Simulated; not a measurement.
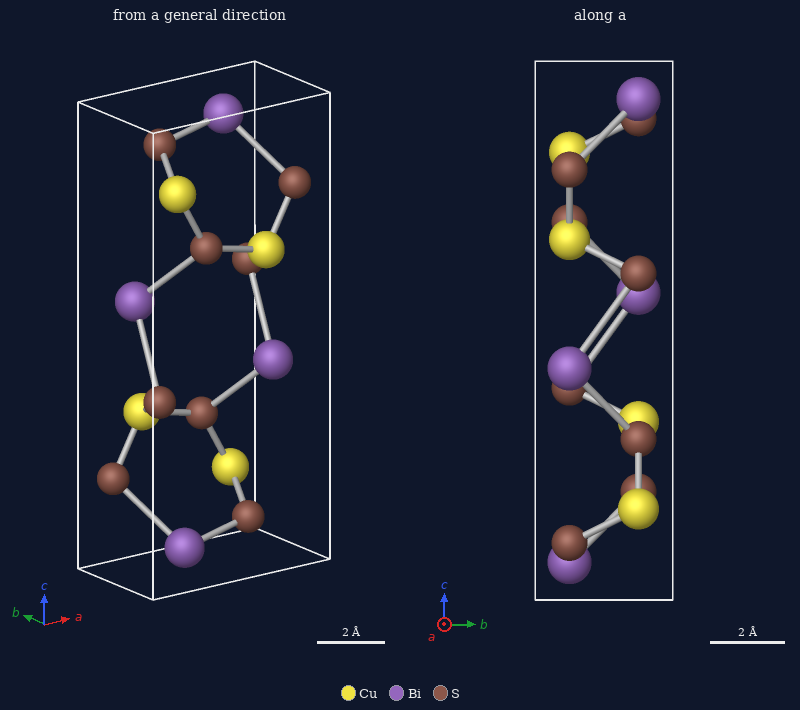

This ball-and-stick model is shown from a general direction and along the a axis. One conventional unit cell is framed, with atoms on its boundary repeated.

The box has a = 6.63 Å, b = 3.77 Å, c = 14.75 Å, α = 90.00°, β = 90.00°, γ = 90.00°.

What is the chemical formula?

Answer. CuBiS$_{2}$. The cell holds 4 Cu, 4 Bi, 8 S, counting shared atoms by their share.

Determine the space group.

Answer. Pnma (No. 62), with Cu on 4c, Bi on 4c, S on 4c and S on 4c.

The structure was taken from a structure as deposited in the Crystallography Open Database. The cell was then strained or its atoms displaced on purpose. It went into a calculation with the program.

At this level of theory the cell isn't at rest (force components up to 2.2 eV/Å), so its distances can differ from those at equilibrium, the more so the softer the solid.

The PBE+D3(BJ) single point behind this (16 atoms in its input) took 2.2 min of wall time on 4 threads of Arm Neoverse N1, with a peak memory of 2.4 GiB. The host was shared with other jobs. The program was a development build.
